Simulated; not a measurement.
## Geometry relaxation, with input and output: W$_{5}$HS$_{10}$ (charge −1) (part 2 of 2)

Continued. System: W$_{5}$HS$_{10}$ (defect cell, 16 atoms in the cell, total charge −1). Method: DFT PBE, scalar-relativistic, plane waves, PAW, no spin polarisation; cutoff 420 eV, 3×2×3 k-mesh, Gaussian smearing of 0.01 eV. The structure derives from a Materials Project entry. It belongs to a series of runs on one base structure; here: H interstitial, charge -1, atoms relaxed at the host's cell.

Geometry of the input (Å; fractional positions):
```
4.7816  -2.7607  0.0000
1.5939  -0.9202  -7.4744
6.3755  5.5213  0.0000
W  -0.0028  0.9862  1.0041
W  0.3972  0.9907  0.2031
W  0.7998  0.9923  0.4045
W  0.2007  0.9985  0.5993
W  0.5973  0.9858  0.8041
S  0.4005  0.7774  1.0056
S  0.7991  0.7806  0.2072
S  0.2011  0.7822  0.4057
S  0.5977  0.7812  0.6017
S  -0.0112  0.7618  0.8166
S  0.2616  0.1984  1.0015
S  0.6633  0.1999  0.2019
S  0.0627  0.2051  0.4003
S  0.4650  0.2031  0.6039
S  0.8608  0.1963  0.8043
H  0.8821  0.6301  0.9299
```

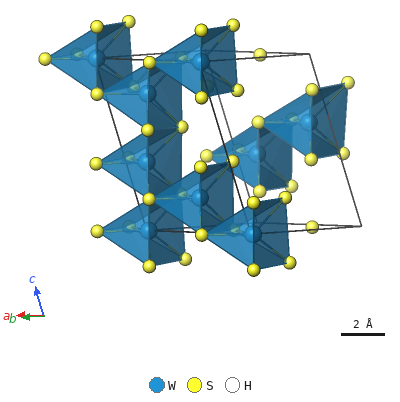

**Figure 1.** The geometry at step 3 of the log (polyhedral view of the cell of the calculation, seen at an oblique angle; polyhedra are completed across the faces of the cell).

Output, continued
```
--- Forces (eV/Å), atoms counted from 1 ---
  atom   1  W      0.00882076    -0.00261580    -0.00313576
  atom   2  W     -0.00145227    -0.00341055    -0.00116351
  atom   3  W      0.00271549    -0.01680214     0.00293806
  atom   4  W     -0.01257418     0.00317242    -0.00096548
  atom   5  W      0.00361070    -0.00344286     0.00587429
  atom   6  S      0.00090674     0.00544581    -0.00010108
  atom   7  S     -0.00202626     0.01010238    -0.00096188
  atom   8  S      0.00440863     0.00327251    -0.00404187
  atom   9  S     -0.00239847     0.00568858    -0.00495836
  atom  10  S     -0.00895547     0.01012861     0.00766745
  atom  11  S     -0.00154309    -0.00637841    -0.00079296
  atom  12  S     -0.00048196    -0.00424374    -0.00745319
  atom  13  S     -0.00018534    -0.00644036    -0.00294447
  atom  14  S      0.00575402    -0.00123217    -0.01072822
  atom  15  S     -0.00070364    -0.00009978     0.01154456
  atom  16  H      0.00411486     0.00685496     0.00925768
  max |Σ_I F_I| component: 3.53e-5 eV/Å
--- Charged-cell corrections in eV (Makov–Payne, q = -1.000 e, ε = [11.589, 11.589, 3.207]) ---
  F (periodic)     = -60961.994132  (uncorrected; the corrections below are reported, never added to it)
  E_corr1          = +0.279539  (monopole, q²α_M/2ε̄L, of the cell on which ε is isotropic)
  F Makov-Payne    = -60961.714593  (F + E_corr1; no measured alignment; for a localised charge, not one spread in a band: unchecked)
  no potential alignment in this run, which stands beside a crystal: run the host's input off dft write-host-input, and read the two finished runs by dft place-levels (neither reads a slab, a wire or a sheet, whose cell leaves a vacuum)
--- Band table (eV; the first three rows and the last of 9) ---
  k-point 0: bands = ["-65.8576", "-65.7962", "-65.7915", "-65.7756", "-65.3364", "-30.2636", "-30.1878", "-30.1744", "-30.1330", "-30.1229", "-30.0658", "-30.0635", "-30.0426", "-30.0340", "-30.0236", "-29.9872", "-29.9686", "-29.7592", "-29.6368", "-29.4564", "-6.7003", "-5.3963", "-5.1221", "-5.0551", "-4.6371", "-4.4687", "-4.4435", "-4.3165", "-4.2800", "-4.2049", "1.3676", "1.9780", "2.2204", "2.3754", "2.5169", "2.6646", "2.7339", "3.0202", "3.5022", "3.5929", "3.6551", "3.7036", "3.9475", "4.2697", "4.4180", "4.5814", "4.7340", "4.7982", "4.8379", "5.1478", "5.3177", "5.3376", "5.4591", "5.6622", "5.8163", "5.8486", "6.3076", "6.4323", "6.4687", "6.6323", "7.2030", "7.2975", "7.6018", "7.7588", "7.9412", "9.2868", "10.0808", "10.4273", "10.4645", "10.6154", "10.8429", "10.9111", "10.9918", "11.0436", "11.1852", "11.2461", "11.3682", "11.5026", "11.6157", "11.6827", "11.8375", "12.5340"]
  k-point 1: bands = ["-65.8575", "-65.7959", "-65.7919", "-65.7755", "-65.3364", "-30.2701", "-30.2015", "-30.1653", "-30.1224", "-30.1163", "-30.0677", "-30.0628", "-30.0442", "-30.0378", "-30.0243", "-29.9820", "-29.9678", "-29.7625", "-29.6375", "-29.4571", "-6.5021", "-5.8998", "-5.2281", "-4.8388", "-4.5676", "-4.4873", "-4.3595", "-4.2921", "-4.2392", "-4.1486", "1.3538", "1.7867", "2.2134", "2.3964", "2.5059", "2.6626", "2.7619", "2.8995", "3.3267", "3.5832", "3.7106", "3.9196", "4.0534", "4.2968", "4.4924", "4.5448", "4.6501", "4.7835", "4.8519", "4.9608", "5.1578", "5.4793", "5.5706", "5.7359", "5.9162", "5.9554", "6.0809", "6.3557", "6.5579", "6.7701", "7.2809", "7.3937", "7.6401", "7.8504", "8.0499", "9.2378", "9.9901", "10.1495", "10.4694", "10.5815", "10.7401", "10.8337", "10.8939", "10.9976", "11.1632", "11.3060", "11.3750", "11.4568", "11.6007", "11.9501", "12.0863", "12.2321"]
  k-point 2: bands = ["-65.8575", "-65.7959", "-65.7919", "-65.7755", "-65.3364", "-30.2701", "-30.2015", "-30.1653", "-30.1224", "-30.1163", "-30.0677", "-30.0628", "-30.0442", "-30.0378", "-30.0243", "-29.9820", "-29.9678", "-29.7625", "-29.6375", "-29.4571", "-6.5025", "-5.8985", "-5.2298", "-4.8395", "-4.5675", "-4.4849", "-4.3595", "-4.2925", "-4.2403", "-4.1484", "1.3536", "1.7883", "2.2095", "2.3985", "2.5112", "2.6574", "2.7556", "2.9030", "3.3346", "3.5816", "3.7106", "3.9195", "4.0369", "4.3219", "4.4975", "4.5368", "4.6540", "4.7942", "4.8480", "4.9431", "5.1557", "5.4729", "5.5660", "5.7391", "5.9111", "5.9541", "6.0793", "6.3570", "6.5614", "6.7684", "7.2895", "7.4278", "7.6346", "7.8433", "8.0372", "9.2388", "9.9860", "10.1337", "10.4524", "10.5973", "10.7670", "10.8346", "10.8835", "10.9912", "11.1752", "11.2841", "11.3957", "11.4772", "11.5855", "11.9772", "12.0956", "12.2633"]
  k-point 8: bands = ["-65.8572", "-65.7955", "-65.7918", "-65.7764", "-65.3365", "-30.2580", "-30.2225", "-30.1531", "-30.1167", "-30.1005", "-30.0647", "-30.0606", "-30.0515", "-30.0416", "-30.0250", "-30.0046", "-29.9562", "-29.7622", "-29.6464", "-29.4567", "-5.9672", "-5.7439", "-5.2811", "-5.0347", "-4.7585", "-4.5828", "-4.5277", "-4.4828", "-4.3392", "-4.2314", "1.5208", "1.9134", "2.1082", "2.4252", "2.6588", "2.7833", "2.8280", "3.2699", "3.5288", "3.5644", "3.7021", "3.7303", "3.8108", "4.0700", "4.3242", "4.5490", "4.6846", "5.0215", "5.1128", "5.2653", "5.3919", "5.6040", "5.7174", "5.8699", "5.9842", "6.0493", "6.1023", "6.3666", "6.4316", "6.4763", "6.9199", "7.2747", "7.4220", "7.5108", "7.6289", "9.0630", "10.2335", "10.3666", "10.4904", "10.6359", "10.6735", "10.7154", "10.8436", "10.9576", "11.0051", "11.3322", "11.4922", "11.6999", "11.7824", "11.9646", "12.0608", "12.1934"]
--- Relaxed structure (4 steps of the walk, 4 accepted, 0 SCFs on fresh bases) ---
  F+E_penalty+E_count = -60961.99413209 eV   max|allowed force component| = 1.680e-2 eV/Å
  atoms:
    - { symbol: W, position: [-0.0020178433038725574, 0.9836274972320899, 0.9984760788165493] }
    - { symbol: W, position: [0.3981550332914341, 0.990431171716313, 0.20191146826792825] }
    - { symbol: W, position: [0.803228207113131, 0.9952924101813977, 0.40225297993345005] }
    - { symbol: W, position: [0.19826936741647183, 1.005853930947104, 0.599038319019892] }
    - { symbol: W, position: [0.6077650454753543, 0.9832056906984554, 0.802030611189492] }
    - { symbol: S, position: [0.402753898535948, 0.776452069686379, 1.0041765500703506] }
    - { symbol: S, position: [0.8002743995962158, 0.7813463782994379, 0.20639500852252765] }
    - { symbol: S, position: [0.20030728415190524, 0.7844534524309306, 0.4088879316249945] }
    - { symbol: S, position: [0.5936910218759868, 0.7837704791179522, 0.5999898939351488] }
    - { symbol: S, position: [-0.014545809703846974, 0.7488443922366321, 0.8227073252207191] }
    - { symbol: S, position: [0.2658521430455956, 0.19595089281524636, 0.9978727513067881] }
    - { symbol: S, position: [0.6667808689266916, 0.19885000257724866, 0.19759565821301595] }
    - { symbol: S, position: [0.06542039565591028, 0.20782701554002736, 0.3960123907179685] }
    - { symbol: S, position: [0.4703105968852571, 0.2047156816654274, 0.6031698332368127] }
    - { symbol: S, position: [0.8600991957284272, 0.20035003595903136, 0.8040476167033742] }
    - { symbol: H, position: [0.8584061952093907, 0.6285288989963282, 0.9491855833209888] }
```

Trajectory as extended XYZ (Å, eV, eV/Å), 4 frames, from step=1 to step=4
```
16
Lattice="4.7816 -2.7607 0.0000 1.5939 -0.9202 -7.4744 6.3755 5.5213 0.0000" Properties=species:S:1:pos:R:3:forces:R:3 step=1 energy=-60961.87230
W     7.9603    4.6440   -7.3713   -0.3980  -0.0708   0.0511
W     4.7733   -0.8867   -7.4049   -0.0957  -0.0602  -0.0557
W     7.9849   -0.8877   -7.4166    0.2028  -0.1965  -0.3282
W     6.3721    1.8363   -7.4629    0.0136   0.0402  -0.8142
W     9.5536    1.8837   -7.3682    0.2975  -0.2104   0.0470
S     9.5654    3.7315   -5.8108    0.1507  -0.0878   0.2189
S     6.3857   -1.7805   -5.8344   -0.1079  -0.0953   0.0967
S     4.7947    0.9649   -5.8463    0.0488   0.1096   0.1540
S     7.9387    0.9531   -5.8390   -0.1014   0.0960   0.2426
S     6.3666    3.8386   -5.6942    0.0103  -0.1828   0.1791
S     7.9523    4.6250   -1.4828    0.0528  -0.0323  -0.1407
S     4.7774   -0.9001   -1.4939   -0.0085   0.0068   0.0003
S     3.1791    1.8483   -1.5332   -0.0362  -0.0152   0.0953
S     6.3973    1.8640   -1.5182   -0.0233  -0.0462  -0.0009
S     9.5570    1.8840   -1.4676   -0.0020   0.0013  -0.0929
H    11.1507    2.1192   -4.7094   -0.0033   0.7433   0.3467
16
Lattice="4.7816 -2.7607 0.0000 1.5939 -0.9202 -7.4744 6.3755 5.5213 0.0000" Properties=species:S:1:pos:R:3:forces:R:3 step=2 energy=-60961.97450
W     7.9203    4.6033   -7.3500   -0.0074  -0.0422   0.0307
W     4.7553   -0.9047   -7.4002    0.2266   0.1150   0.0115
W     7.9944   -0.9171   -7.4341   -0.1014   0.0485   0.0531
W     6.3828    1.8586   -7.5322   -0.0968  -0.2909   0.2389
W     9.5929    1.8445   -7.3524   -0.0421  -0.0335   0.0703
S     9.5681    3.6983   -5.7893   -0.1182   0.1757  -0.1539
S     6.3746   -1.8042   -5.8364    0.1329   0.1512  -0.0745
S     4.8330    0.9833   -5.8654   -0.0607   0.0257  -0.1124
S     7.9113    0.9533   -5.8567    0.0234   0.0282  -0.1412
S     6.3657    3.8970   -5.5828    0.0302   0.0021  -0.1867
S     7.9364    4.5926   -1.4724    0.0568   0.0123   0.0670
S     4.7606   -0.9352   -1.4790    0.0254   0.0058   0.0241
S     3.1752    1.8172   -1.5471   -0.0281  -0.0472  -0.0209
S     6.4312    1.8420   -1.5279   -0.0715  -0.0499  -0.0328
S     9.5590    1.8987   -1.5233    0.0296  -0.0646   0.1717
H    11.1484    2.3098   -4.7047    0.0016  -0.0366   0.0542
16
Lattice="4.7816 -2.7607 0.0000 1.5939 -0.9202 -7.4744 6.3755 5.5213 0.0000" Properties=species:S:1:pos:R:3:forces:R:3 step=3 energy=-60961.99298
W     7.9236    4.6140   -7.3534    0.0287  -0.0148   0.0126
W     4.7727   -0.8955   -7.4020   -0.0252   0.0087   0.0053
W     7.9932   -0.9132   -7.4378   -0.0088  -0.0360   0.0198
W     6.3709    1.8334   -7.5193   -0.0111   0.0246   0.0416
W     9.5840    1.8474   -7.3516    0.0332  -0.0324   0.0375
S     9.5688    3.7166   -5.8029   -0.0478   0.0294  -0.0330
S     6.3883   -1.7918   -5.8370    0.0119   0.0289  -0.0390
S     4.8160    0.9813   -5.8593    0.0164   0.0157  -0.0573
S     7.9127    0.9487   -5.8560    0.0128   0.0575  -0.0460
S     6.3677    3.8968   -5.5988   -0.0162  -0.0357  -0.0119
S     7.9476    4.6000   -1.4655   -0.0149  -0.0342   0.0019
S     4.7672   -0.9303   -1.4867   -0.0082  -0.0255   0.0030
S     3.1692    1.8151   -1.5544    0.0032  -0.0159   0.0188
S     6.4201    1.8409   -1.5301    0.0055   0.0146  -0.0186
S     9.5568    1.8807   -1.5013    0.0084  -0.0012   0.0585
H    11.1504    2.2935   -4.6979    0.0122   0.0166   0.0067
16
Lattice="4.7816 -2.7607 0.0000 1.5939 -0.9202 -7.4744 6.3755 5.5213 0.0000" Properties=species:S:1:pos:R:3:forces:R:3 step=4 energy=-60961.99413
W     7.9239    4.6133   -7.3521    0.0088  -0.0026  -0.0031
W     4.7697   -0.8958   -7.4029   -0.0015  -0.0034  -0.0012
W     7.9917   -0.9124   -7.4393    0.0027  -0.0168   0.0029
W     6.3704    1.8345   -7.5182   -0.0126   0.0032  -0.0010
W     9.5866    1.8457   -7.3489    0.0036  -0.0034   0.0059
S     9.5655    3.7180   -5.8036    0.0009   0.0054  -0.0001
S     6.3878   -1.7887   -5.8401   -0.0020   0.0101  -0.0010
S     4.8150    0.9828   -5.8634    0.0044   0.0033  -0.0040
S     7.9133    0.9525   -5.8583   -0.0024   0.0057  -0.0050
S     6.3692    3.8935   -5.5972   -0.0090   0.0101   0.0077
S     7.9455    4.5953   -1.4646   -0.0015  -0.0064  -0.0008
S     4.7650   -0.9328   -1.4863   -0.0005  -0.0042  -0.0075
S     3.1688    1.8147   -1.5534   -0.0002  -0.0064  -0.0029
S     6.4206    1.8435   -1.5301    0.0058  -0.0012  -0.0107
S     9.5582    1.8806   -1.4975   -0.0007  -0.0001   0.0115
H    11.1579    2.2926   -4.6979    0.0041   0.0069   0.0093
```

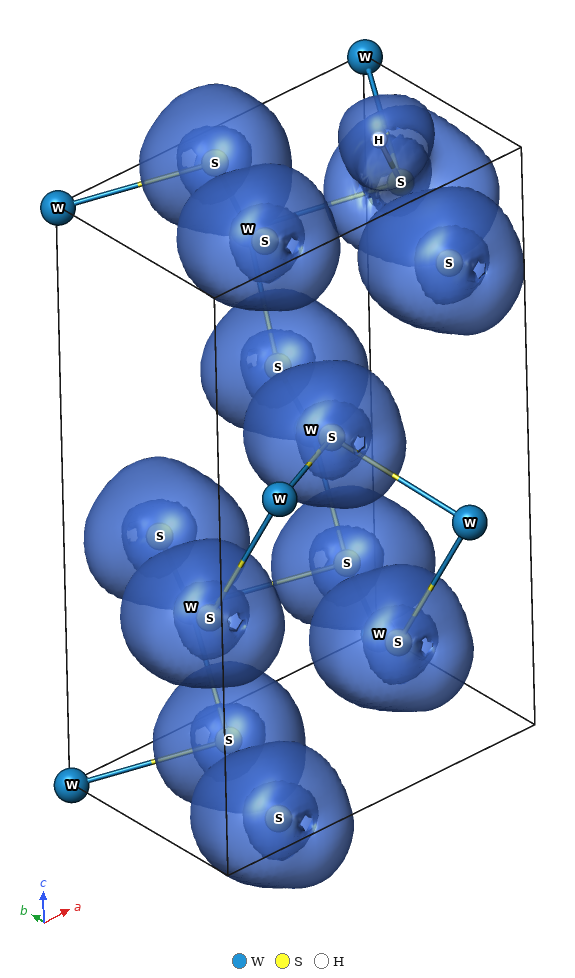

**Figure 2.** Isosurface of the ELF at 0.7 (blue), seen slightly off an axis. Only the valence region is drawn (cores and ρ < 0.01 e/Å³ removed). Sticks mark near contacts. The outline is the calculation cell. Values along some short contacts: W–S (2.38 Å): the ELF is about 0.50 at the midpoint. In a PAW calculation such maps are meaningful between the atoms, not at the nuclei.

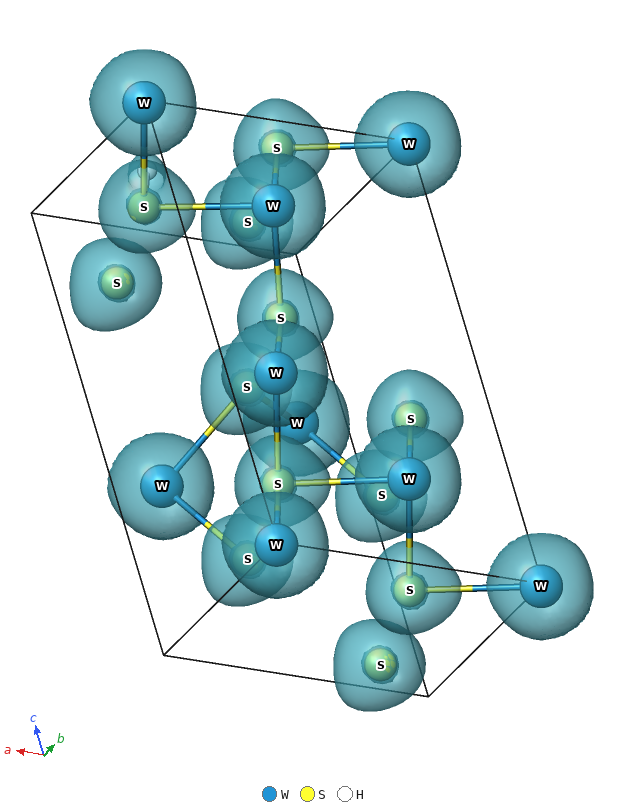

**Figure 3.** Isosurface of the valence charge density (pseudo) at 0.8 e/Å³ (cyan), seen at an oblique angle. Sticks mark near contacts. The outline is the calculation cell. At this value the density breaks into separate islands; it holds about 55 % of the electrons treated as valence (semicore included). It is pinched off along the W–S (2.38 Å), W–S (2.42 Å) and W–S (2.46 Å) contacts. On the grid the lowest density along these lines, outside the cores, is 1.2 e/Å³ (S–H, 1.47 Å), 0.66 e/Å³ (W–S, 2.38 Å), 0.62 e/Å³ (W–S, 2.42 Å) and 0.57 e/Å³ (W–S, 2.46 Å).

The PBE relaxation behind this (16 atoms in its input) took 34 s (wall time) on 4 threads of Intel Xeon at 2.7 GHz, with a peak memory of 0.93 GiB. Launch command: `dft run input.yaml --threads 4 --pin off --max-ram 10240MiB --backend cpu --events-out ev --progress --plain --runs-dir out`. The machine was shared, and the program was a development build.
